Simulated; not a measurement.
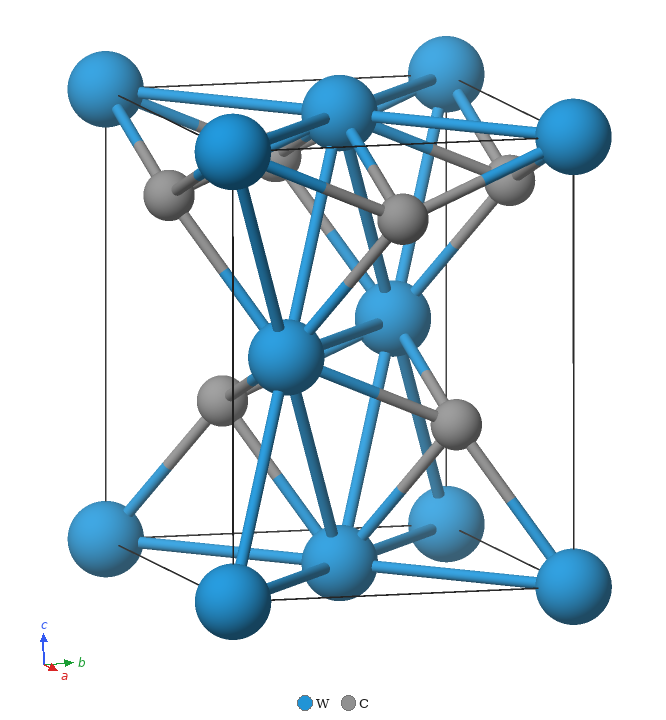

The figure gives a ball-and-stick picture of the atoms, viewed slightly off an axis. The unit cell is drawn as a box.

Cell constants: a = 4.067 Å, b = 4.034 Å, c = 5.018 Å, α = 91.55°, β = 90.06°, γ = 91.98°.

Sticks mark C–W up to 2.73 Å, W–W up to 2.98 Å (cut-off distances).

Work out the formula from the picture.

WC. The cell holds 4 W, 4 C, counting shared atoms by their share.

What pseudo-symmetry does the cell have?

It is a distorted form of a primitive hexagonal structure, space group P-6m2 (No. 187) within 0.25 Å: tungsten carbide (WC) type.

Its origin is a measured structure from the Crystallography Open Database. The cell was then strained or its atoms displaced on purpose. The atoms were relaxed in a fixed cell with DFT PBE, scalar-relativistic, plane waves, PAW.

At this level of theory the cell isn't at rest (compressed, at 10 GPa), so its distances can differ from those at equilibrium, the more so the softer the solid.

Run time: a run of the PBE relaxation behind this (8 atoms in its input) needed 6.4 min on 2 threads of Arm Neoverse V1, with a peak memory of 0.88 GiB. The host was shared, so the time is rough. The program was a development build.
